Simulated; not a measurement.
**CrCl2: density, localisation and related maps**

Input file:

```
crystal:
  lattice:
    - [5.96556631, 0.0, 0.0]
    - [0.0, 6.61464868, 0.0]
    - [0.0, 0.0, 3.48307587]
  atoms:
    - { symbol: Cr, position: [0.0, 0.0, 0.0], spin: 3.44 }
    - { symbol: Cr, position: [0.5, 0.5, 0.5], spin: 3.44 }
    - { symbol: Cl, position: [0.278, 0.362, 0.0] }
    - { symbol: Cl, position: [0.722, 0.638, 0.0] }
    - { symbol: Cl, position: [0.778, 0.138, 0.5] }
    - { symbol: Cl, position: [0.222, 0.862, 0.5] }
kpoints:
  mp_grid: { grid: [3, 3, 5], shift: [0, 0, 0] }
magnetization:
  spin_polarized: true
scf:
  occupations: { method: fermi_dirac }
hamiltonian:
  pseudopotentials: { kind: paw }
  xc: hse06
basis:
  ecutwfc: 420
  fft_grid_basis: typed
output:
  forces: true
  stress: true
  eigenvalues: true
  bader: true
  populations: true
  elf: true
  write_potential: true
  volumetric_format: npy
  dos:
    e_range: [-12, 8]
    de: 0.05
    projected: { site_lists: { Cl: [Cl], Cr: [Cr] } }
```

Below, planes, directions and counts refer to the conventional cell (a = 5.97 Å, b = 6.61 Å, c = 3.48 Å, α = 90.00°, β = 90.00°, γ = 90.00°).

Space group Pnnm; not the lowest SCF solution found, which lies 2 meV/atom lower; site moments Cr: +3.4 μB (×2) in one cell of 6 atoms (parallel moments (a ferromagnetic arrangement) in this solution); spin-polarised.

The calculation used DFT, PAW plane waves, HSE06.

Core electrons are frozen (PAW), and the valence fields are smoothed inside the atomic spheres.

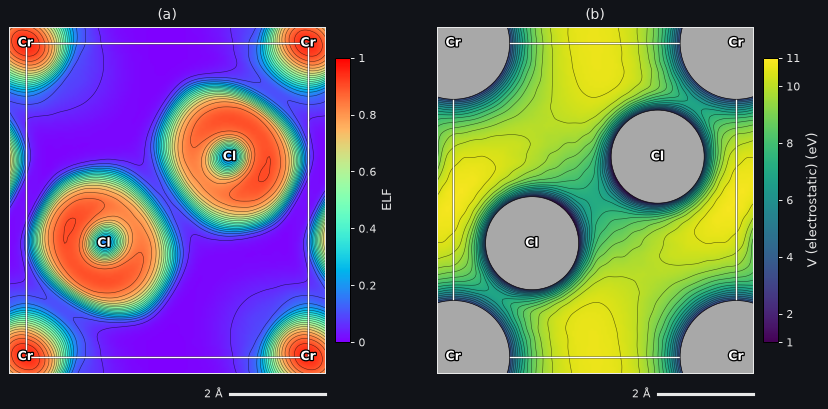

Figure 1. (a) electron localisation function; (b) electrostatic potential (local pseudopotential plus Hartree) felt by an electron on the (001) plane of the conventional cell. Grey discs cover the atomic cores in the potential map.

Q: Interpret the plot.

A: The section cuts through Cr and Cl sites. The features right at Cr lie inside the PAW spheres, where the map follows smoothed inner orbitals and isn't to be read closely. Outside the cores the potential energy rises away from the atoms and is highest about 1.9 Å from the nearest atoms; its zero is arbitrary.

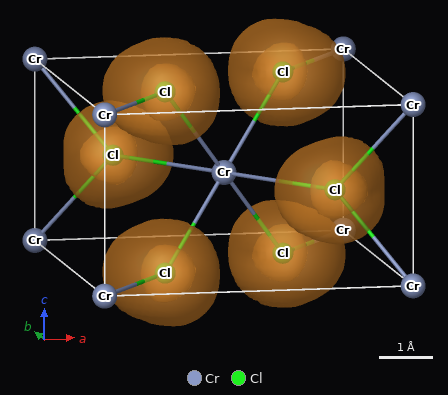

Figure 2. Isosurface of the ELF at 0.8 (orange), seen at an oblique angle. Core shells are left out. Sticks mark near contacts.

Q: Identify the bonds, lone pairs and shells in this picture.

A: The surface consists of four regions wrapped around Cl (the valence shell of each), counted in one cell of 6 atoms. Regions shared between cells count once. Along the contacts the grid gives the following. Cr–Cl (2.37 Å): the ELF peaks at about 0.90 in the valence shell of Cl, 0.8 Å from its nucleus, and is about 0.45 at the midpoint.

Q: What Bader charges does the calculation give?

A: Electrons move from Cr towards Cl. Bader charges: Cr +1.38 and Cl −0.69 e.

Time and hardware: the run behind this (6 atoms in its input) needed 1.7 min of wall time on 2 threads (processor not recorded). The program was a development build.
